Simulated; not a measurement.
**What a change does: geometry relaxation on Al$_{15}$FeAs$_{16}$**

System: Al$_{15}$FeAs$_{16}$ (defect cell, 32 atoms in the cell, total charge +1).
Method of the first run: DFT PBE, scalar-relativistic, plane waves, PAW, spin-polarised.

The structure derives from a Materials Project entry. Text and figures count atoms from 1; the logs count them from 0 in places.

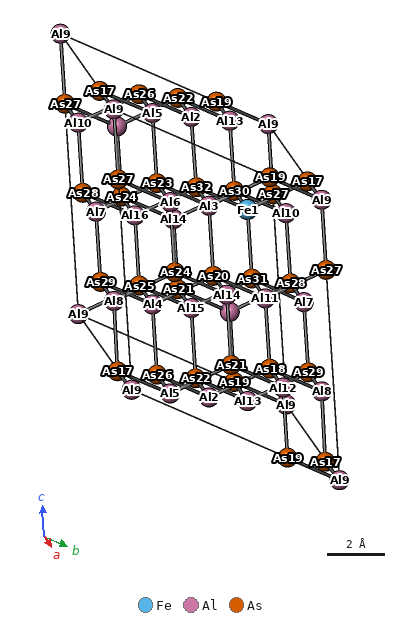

Fig. 1: The input geometry (ball-and-stick view of the cell of the calculation, seen slightly off an axis; atoms are numbered from 1 in the order of the input). Near neighbours in the crystal (not all of them lie inside the picture): Fe has 4 As at 2.44 Å; Al has 4 As at 2.48 to 2.49 Å; As has 3 Al at 2.49 Å and 1 Fe at 2.44 Å; As has 4 Al at 2.48 Å.

### Input, the first run
```yaml
crystal:
  lattice:
    - [5.727912321, 5.727912321, 5.727912321]
    - [-5.727912321, 5.727912321, -5.727912321]
    - [-5.727912321, -5.727912321, 5.727912321]
  atoms:
    - { symbol: Fe, position: [0.5, 0.75, 0.75], spin: 4.0 }
    - { symbol: Al, position: [0.5, 0.5001059506, -0.0006762678] }
    - { symbol: Al, position: [0.7493237322, 0.5001059506, 0.75] }
    - { symbol: Al, position: [0.5, 0.25, 0.25] }
    - { symbol: Al, position: [0.7498940494, 0.2492177816, -0.0001059506] }
    - { symbol: Al, position: [0.0, 0.25, 0.75] }
    - { symbol: Al, position: [0.5, -0.0006762678, 0.5001059506] }
    - { symbol: Al, position: [0.7498940494, -0.0001059506, 0.2492177816] }
    - { symbol: Al, position: [-0.0007822184, -0.0001059506, -0.0001059506] }
    - { symbol: Al, position: [0.2501059506, -0.0006762678, 0.75] }
    - { symbol: Al, position: [0.7493237322, 0.75, 0.5001059506] }
    - { symbol: Al, position: [0.0, 0.75, 0.25] }
    - { symbol: Al, position: [0.2501059506, 0.75, -0.0006762678] }
    - { symbol: Al, position: [0.0007822184, 0.5006762678, 0.5006762678] }
    - { symbol: Al, position: [0.2506762678, 0.5006762678, 0.2507822184] }
    - { symbol: Al, position: [0.2506762678, 0.2507822184, 0.5006762678] }
    - { symbol: As, position: [0.7461507035, -0.0038492965, -0.0038492965] }
    - { symbol: As, position: [0.7498714645, 0.75, 0.2498495838] }
    - { symbol: As, position: [-0.0001504162, 0.75, -0.0001285355] }
    - { symbol: As, position: [0.7499781193, 0.5001285355, 0.5001285355] }
    - { symbol: As, position: [0.0001504162, 0.5000218807, 0.2501504162] }
    - { symbol: As, position: [0.2501285355, 0.5001285355, -2.18807e-05] }
    - { symbol: As, position: [0.7498714645, 0.2498495838, 0.75] }
    - { symbol: As, position: [0.0001504162, 0.2501504162, 0.5000218807] }
    - { symbol: As, position: [0.2500218807, 0.2501504162, 0.2501504162] }
    - { symbol: As, position: [0.5, 0.2498495838, -0.0001285355] }
    - { symbol: As, position: [-0.0001504162, -0.0001285355, 0.75] }
    - { symbol: As, position: [0.2501285355, -2.18807e-05, 0.5001285355] }
    - { symbol: As, position: [0.5, -0.0001285355, 0.2498495838] }
    - { symbol: As, position: [0.2538492965, 0.75, 0.75] }
    - { symbol: As, position: [0.5, 0.75, 0.5038492965] }
    - { symbol: As, position: [0.5, 0.5038492965, 0.75] }
  host:
    lattice:
      - [0.0, 2.8639561605, 2.8639561605]
      - [2.8639561605, 0.0, 2.8639561605]
      - [2.8639561605, 2.8639561605, 0.0]
    atoms:
      - { symbol: Al, position: [0.0, 0.0, 0.0] }
      - { symbol: As, position: [0.75, 0.75, 0.75] }
total_charge: 1
basis:
  ecutwfc: 420
  xc_grid: 2
kpoints:
  mp_grid: { grid: [2, 2, 2], shift: [0.5, 0.5, 0.5] }
hamiltonian:
  xc: pbe
scf:
  occupations: { method: gaussian, width: 0.01 }
output:
  forces: true
  stress: false
  eigenvalues: true
  populations: true
  charged_corrections:
    defect_position: [0.5, 0.75, 0.75]
    epsilon: [[11.5641, 0.0, 0.0], [0.0, 11.5641, 0.0], [0.0, 0.0, 11.5641]]
  write_density: true
  write_potential: true
  elf: true
  volumetric_format: npy
magnetization:
  spin_polarized: true
relax:
  adjacent_minimum: "off"
  f_tol: 0.025
  max_steps: 45
```

Command:
```bash
dft run input.yaml --threads 4 --pin off --max-ram 6144MiB --backend cpu --events-out ev --progress --plain --runs-dir out
```

Hardware: 4 threads of AMD EPYC (Zen 4), 16 GiB of memory available, shared host.

### Output, shortened to warnings, some set-up lines, iterations and results (the first run)
```
Basis set: ecut = 420 eV, 14771 PW (Γ), exchange–correlation on 144×144×144 points (8 copies of the dense FFT grid, shifted against one another)
Symmetry: 24 space group operations
k-points: 2 of 8 (time reversal used)
Initial density: superposition of atomic densities (chi_scale 0.1, normalization cell)
[...]
SCF iter   1: F=—  HF=-90264.662693 eV  |F-HF|=—  |Δ(HF+E_count)|=         —  Δρ=1.94e-2 (↑1.89e-2 ↓1.94e-2)  dr2=1.67e1  dr2_m=4.32e-2  M=4.000 μB ∫|m|=4.218 μB  β_m=0.30  …
SCF iter   2: F=—  HF=-90262.378964 eV  |F-HF|=—  |Δ(HF+E_count)|=    2.28e0  Δρ=1.44e-2 (↑1.38e-2 ↓1.44e-2)  dr2=8.41e0  dr2_m=3.80e-2  M=4.000 μB ∫|m|=4.191 μB  β_m=0.64  …
SCF iter   3: F=—  HF=-90260.789692 eV  |F-HF|=—  |Δ(HF+E_count)|=    1.59e0  Δρ=8.55e-3 (↑8.55e-3 ↓4.23e-3)  dr2=9.36e-1  dr2_m=4.58e-2  M=4.000 μB ∫|m|=4.180 μB  β_m=0.58  …
SCF iter   4: F=—  HF=-90260.610674 eV  |F-HF|=—  |Δ(HF+E_count)|=   1.79e-1  Δρ=4.76e-3 (↑1.80e-3 ↓4.76e-3)  dr2=3.40e-1  dr2_m=2.22e-2  M=4.000 μB ∫|m|=4.126 μB  β_m=0.59  …
SCF iter   5: F=—  HF=-90260.645179 eV  |F-HF|=—  |Δ(HF+E_count)|=   3.45e-2  Δρ=1.44e-3 (↑1.44e-3 ↓1.05e-3)  dr2=2.24e-2  dr2_m=6.35e-3  M=4.000 μB ∫|m|=4.130 μB  β_m=0.61  …
[... 23 lines ...]
SCF iter   6: F=—  HF=-90260.692408 eV  |F-HF|=—  |Δ(HF+E_count)|=   2.16e-7  Δρ=3.75e-6 (↑3.75e-6 ↓2.79e-6)  dr2=2.64e-7  dr2_m=2.66e-9  M=4.000 μB ∫|m|=4.101 μB  β_m=0.89  …
SCF iter   7: F=—  HF=-90260.692408 eV  |F-HF|=—  |Δ(HF+E_count)|=   3.06e-8  Δρ=8.04e-7 (↑8.04e-7 ↓5.26e-7)  dr2=1.27e-8  dr2_m=2.54e-10  M=4.000 μB ∫|m|=4.101 μB  β_m=0.75  …
SCF iter   8: F=-90260.692408 eV  HF=-90260.692408 eV  |F-HF|=4.66e-10  |Δ(HF+E_count)|=   6.64e-9  Δρ=1.74e-7 (↑1.28e-7 ↓1.74e-7)  dr2=7.47e-10  dr2_m=2.72e-11  M=4.000 μB …
SCF 3 converged in 8 iterations: F = -90260.692408 eV  dr2 = 7.47e-10
relax step   3: F+E_penalty+E_count = -90260.69240757 eV  Δ(F+E_penalty+E_count) = -1.298e-3 eV  max|allowed force component| = 1.227e-3 eV/Å  Δτ_max = 0.0085 Å  (8 SCF …
SCF converged after 8 iterations
Magnetization: 4.0000 μB (152.0000 up, 148.0000 down)
Absolute magnetization: 4.1060 μB (∫|ρ↑−ρ↓|, with the PAW one-centre terms)
Spin contamination: 0.2711 ħ² per cell (⟨S²⟩ above its minimum at these occupations)
Per-site moments (μB) at R_I (Å): [(3.073452256641742, 0.9988291151519356), (0.009728625226965633, 1.019375222689467), (0.009728625226965572, 1.0193752226894666), (0.0048331124256097225, 1.0238324331348267), (0.0097286252269657, 1.0193752226894661), (0.004833112425609849, 1.023832433134826), …
Free energy (F): -90260.692408 eV
Harris-Foulkes:  -90260.692408 eV  (|F-HF|=4.66e-10)
Internal energy: -90260.689758 eV  (E = F + TS)
E sigma→0 (E₀):  -90260.691083 eV
Entropy (-TS):   -0.002650 eV (-0.083 meV/atom)
Fermi energy:    5.996696 eV
--- Per-component energies (eV) ---
  E_band       = -4778.482789
  E_kinetic    = 2318.262996
  E_local      = -38468.468239  (includes V_loc(G=0)·N_el)
  E_nonlocal   = -10347.805987
  E_hartree    = 20103.642279
  E_xc         = -1962.753584
  E_vxc        = -1830.170239  (∫ρ·V_xc dr)
  E_paw        = -37749.324684  (= ΣΔE_a)
  E_vpaw       = 3342.413259  (= ΣTr[D̂ρ^β])
  E_aug_tail   = 0.000932  (compensation charges beyond the density's cutoff)
  E_ewald      = -24154.243468
  E_smearing   = -0.002650  (= −TS)
  E_closure    = 0.000000  (closes the sum)
  E_deformation_potential = 12.591600  (in the stress; not in F)
  Σ components = -90260.692408   (vs F -90260.692408, Δ=0.00e0)
--- Forces (eV/Å), atoms counted from 1 ---
  atom   1  Fe     0.00000000    -0.00000000     0.00000000
[...]
```

For the second run the input was changed thus:
```diff
-    - { symbol: Fe, position: [0.5, 0.75, 0.75], spin: 4.0 }
+    - { symbol: Fe, position: [0.5, 0.75, 0.75], spin: 1.0 }
-total_charge: 1
```

How does the second run compare with the first run?

The total energies belong to different systems, so their difference says nothing on which is more stable or more accurate. A gap of 0.47 eV opens on the mesh, where the first run has none. The net moment of the cell goes from 4.00 to 5.00 μB. A charged cell is computed with a uniform neutralising background, so its energy and pressure depend on the cell and aren't those of a real crystal. The SCF takes 21 iterations over all geometry steps against 27.

### Output, shortened to warnings, some set-up lines, iterations and results (the second run)
```
Basis set: ecut = 420 eV, 14771 PW (Γ), exchange–correlation on 144×144×144 points (8 copies of the dense FFT grid, shifted against one another)
Symmetry: 24 space group operations
k-points: 2 of 8 (time reversal used)
Initial density: superposition of atomic densities (chi_scale 0.1, normalization cell)
[...]
SCF iter   1: F=—  HF=-90255.441806 eV  |F-HF|=—  |Δ(HF+E_count)|=         —  Δρ=2.05e-2 (↑1.91e-2 ↓2.05e-2)  dr2=1.33e1  dr2_m=1.69e-1  M=1.471 μB ∫|m|=1.506 μB  β_m=0.30  …
SCF iter   2: F=—  HF=-90254.766478 eV  |F-HF|=—  |Δ(HF+E_count)|=   6.75e-1  Δρ=1.58e-2 (↑1.52e-2 ↓1.58e-2)  dr2=8.40e0  dr2_m=9.99e-2  M=1.367 μB ∫|m|=1.495 μB  β_m=0.65  …
SCF iter   3: F=—  HF=-90253.901252 eV  |F-HF|=—  |Δ(HF+E_count)|=   8.65e-1  Δρ=6.83e-3 (↑6.83e-3 ↓5.49e-3)  dr2=7.82e-1  dr2_m=6.85e-3  M=1.000 μB ∫|m|=1.769 μB  β_m=0.58  …
SCF iter   4: F=—  HF=-90253.814011 eV  |F-HF|=—  |Δ(HF+E_count)|=   8.72e-2  Δρ=3.00e-3 (↑3.00e-3 ↓2.21e-3)  dr2=3.77e-1  dr2_m=2.91e-3  M=1.000 μB ∫|m|=1.866 μB  β_m=0.61  …
SCF iter   5: F=—  HF=-90253.814361 eV  |F-HF|=—  |Δ(HF+E_count)|=   3.50e-4  Δρ=1.69e-3 (↑1.43e-3 ↓1.69e-3)  dr2=7.59e-2  dr2_m=3.43e-4  M=1.000 μB ∫|m|=1.902 μB  β_m=0.59  …
[... 15 lines ...]
SCF iter   3: F=—  HF=-90254.611040 eV  |F-HF|=—  |Δ(HF+E_count)|=   1.80e-7  Δρ=2.12e-6 (↑3.70e-7 ↓2.12e-6)  dr2=5.15e-8  dr2_m=8.22e-9  M=5.000 μB ∫|m|=5.021 μB  β_m=0.70  …
SCF iter   4: F=—  HF=-90254.611040 eV  |F-HF|=—  |Δ(HF+E_count)|=   3.15e-8  Δρ=1.35e-6 (↑1.35e-6 ↓4.80e-7)  dr2=1.32e-8  dr2_m=1.73e-9  M=5.000 μB ∫|m|=5.021 μB  β_m=0.80  …
SCF iter   5: F=-90254.611040 eV  HF=-90254.611040 eV  |F-HF|=1.83e-8  |Δ(HF+E_count)|=   7.06e-9  Δρ=1.14e-6 (↑2.61e-7 ↓1.14e-6)  dr2=1.83e-8  dr2_m=1.49e-9  M=5.000 μB …
SCF 2 converged in 5 iterations: F = -90254.611040 eV  dr2 = 1.83e-8
relax step   2: F+E_penalty+E_count = -90254.61103963 eV  Δ(F+E_penalty+E_count) = -1.167e-5 eV  max|allowed force component| = 2.008e-3 eV/Å  Δτ_max = 0.0000 Å  (5 SCF …
SCF converged after 5 iterations
Magnetization: 5.0000 μB (153.0000 up, 148.0000 down)
Absolute magnetization: 5.0130 μB (∫|ρ↑−ρ↓|, with the PAW one-centre terms)
Spin contamination: 0.0234 ħ² per cell (⟨S²⟩ above its minimum at these occupations)
Per-site moments (μB) at R_I (Å): [(3.3412882051044193, 1.0073537860630533), (0.01263943004254203, 1.0235072255320095), (0.012639430042542294, 1.023507225532009), (0.007291761455078051, 1.023427748606221), (0.012639430042542433, 1.0235072255320086), (0.007291761455078837, 1.0234277486062202), …
Free energy (F): -90254.611040 eV
Harris-Foulkes:  -90254.611040 eV  (|F-HF|=1.83e-8)
Internal energy: -90254.611040 eV  (E = F + TS)
E sigma→0 (E₀):  -90254.611040 eV
Fermi energy:    6.336902 eV
--- Per-component energies (eV) ---
  E_band       = -4761.680465
  E_kinetic    = 2329.981587
  E_local      = -38410.360953  (includes V_loc(G=0)·N_el)
  E_nonlocal   = -10345.932338
  E_hartree    = 20082.642578
  E_xc         = -1972.613839
  E_vxc        = -1843.040570  (∫ρ·V_xc dr)
  E_paw        = -37749.916385  (= ΣΔE_a)
  E_vpaw       = 3342.376878  (= ΣTr[D̂ρ^β])
  E_aug_tail   = 0.000946  (compensation charges beyond the density's cutoff)
  E_ewald      = -24188.412636
  E_smearing   = -0.000000  (= −TS)
  E_closure    = 0.000000  (closes the sum)
  Σ components = -90254.611040   (vs F -90254.611040, Δ=0.00e0)
--- Forces (eV/Å), atoms counted from 1 ---
  atom   1  Fe    -0.00000000     0.00000000    -0.00000000
  atom   2  Al    -0.00021960    -0.00142226     0.00142226
  atom   3  Al     0.00142226     0.00021960     0.00142226
[...]
```

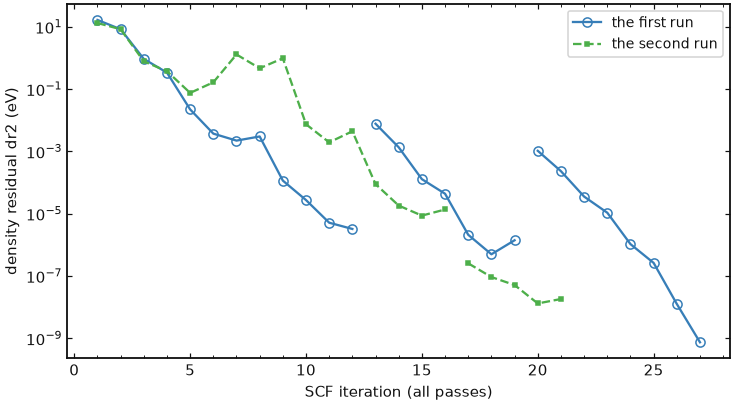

Fig. 2: Convergence of the two runs: density residual dr2 against the SCF iteration. A break in a curve parts two SCF passes. The first run takes 27 iterations in all, and the second run takes 21.

### The two runs side by side

```tsv
quantity	the first run	the second run
outcome	converged	converged
free energy per atom (eV)	−2820.6466	−2820.4566
gap on the mesh (eV)	0.00	0.47
net moment of the cell (μB)	4.00	5.00
absolute moment of the cell (μB)	4.11	5.01
largest force (eV/Å)	0.002	0.002
SCF iterations	27	21
irreducible k-points	2	2
wall time (shared host)	57 s	47 s
```
